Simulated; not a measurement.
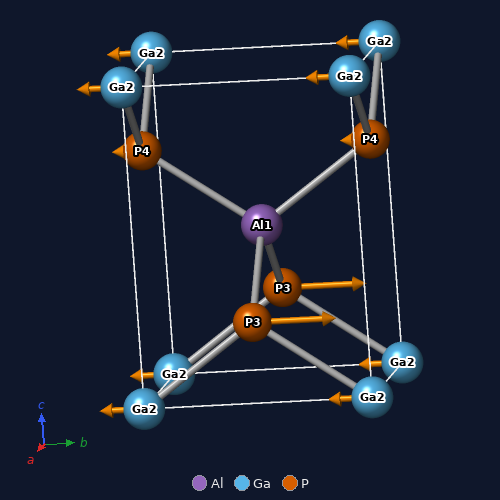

The system is AlGaP₂ (P-4m2, No. 115; 4 atoms in the cell); the picture shows the reference structure; orange arrows give the pattern of the mode. 
- The energy is mapped over a normal mode and a strain (zone-centre modes of the 4-atom cell of this scan) (x along [1 0 0], y along [0 1 0], z along [0 0 1] of the conventional cell).
- Coordinates scanned: (1) amplitude of mode 8 (334 cm⁻¹), largest displacement in the unstrained cell; (2) equal normal strain along x, y and z.
- Nothing is relaxed (the pattern is fixed in fractional coordinates).
- The scan uses a 7 × 7 grid; 28 points were computed and 21 follow by symmetry.
- Points are written as (first, second).
- Energies are in meV per cell, from the lowest grid point.
- Level of theory: DFT PBE, scalar-relativistic, plane waves, PAW. Settings: cutoff 420 eV, k-mesh 8×8×6 in the order of the run's cell vectors, gaussian smearing 0.05 eV, no spin polarisation.

Its coordinates:

```xyz
4
Lattice="3.8962 0.0000 0.0000 0.0000 3.8962 0.0000 0.0000 0.0000 5.5020" Properties=species:S:1:pos:R:3 pbc="T T T"
Al    1.9481    1.9481    2.7510
Ga    0.0000    0.0000    0.0000
P     0.0000    1.9481    1.3821
P     1.9481    0.0000    4.1199
```

The input of one point:

```yaml
crystal:
  lattice:
    - [3.8961685244, 0.0, 0.0]
    - [0.0, 3.8961685244, 0.0]
    - [0.0, 0.0, 5.5020339005]
  atoms:
    - { symbol: Al, position: [0.5, 0.5, 0.5] }
    - { symbol: Ga, position: [0.0, 0.0, 0.0] }
    - { symbol: P, position: [0.0, 0.5, 0.2512023732] }
    - { symbol: P, position: [0.5, 0.0, 0.7487976268] }
basis:
  ecutwfc: 420
kpoints:
  mp_grid: { grid: [8, 8, 6] }
hamiltonian:
  xc: pbe
  pseudopotentials: { kind: paw, paw: { folder: soft_1 } }
scf:
  occupations: { method: gaussian, width: 0.05 }
output:
  forces: true
  stress: true
  eigenvalues: true
```

Range: amplitude of mode 8 (334 cm⁻¹), largest displacement in the unstrained cell from −0.132 to 0.132 Å; equal normal strain along x, y and z from −2.50 to 2.50 %.

What will the energy surface look like?

Answer. The lowest grid point is at (0.000 Å, 0.00 %). It is the only kind of minimum in the scanned range. The highest grid point, (−0.132 Å, −2.50 %), lies 305 meV above the lowest. The gap on the k-mesh is 1.7 eV at the lowest point and runs from 1.2 to 1.7 eV over the map.

| second ↓, first → | −0.132 | −0.088 | −0.044 | 0.000 | 0.044 | 0.088 | 0.132 |
| --- | --- | --- | --- | --- | --- | --- | --- |
| 2.50 | 235 | 163 | 121 | 107 | 121 | 163 | 235 |
| 1.67 | 184 | 109 | 64 | 49 | 64 | 109 | 184 |
| 0.83 | 155 | 75 | 28 | 12 | 28 | 75 | 155 |
| 0.00 | 150 | 67 | 17 | 0 | 17 | 67 | 150 |
| −0.83 | 172 | 84 | 31 | 14 | 31 | 84 | 172 |
| −1.67 | 223 | 130 | 74 | 56 | 74 | 130 | 223 |
| −2.50 | 305 | 206 | 148 | 128 | 148 | 206 | 305 |

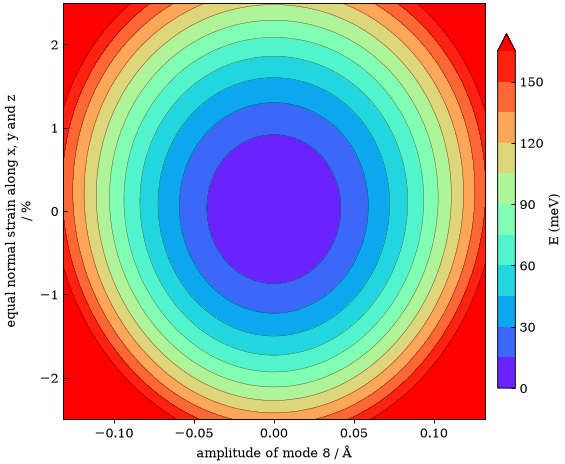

In the figure: filled contours, one colour for all values above the top of the scale. Between grid points the surface is interpolated.

Each point was launched as `dft run input.yaml --threads 1 --pin off --max-ram 2048MiB --backend cpu --events-out ev --progress --plain --runs-dir out`. The whole map (28 points run) took 19 min on 1 thread of Arm Neoverse N1, with other jobs on the host.
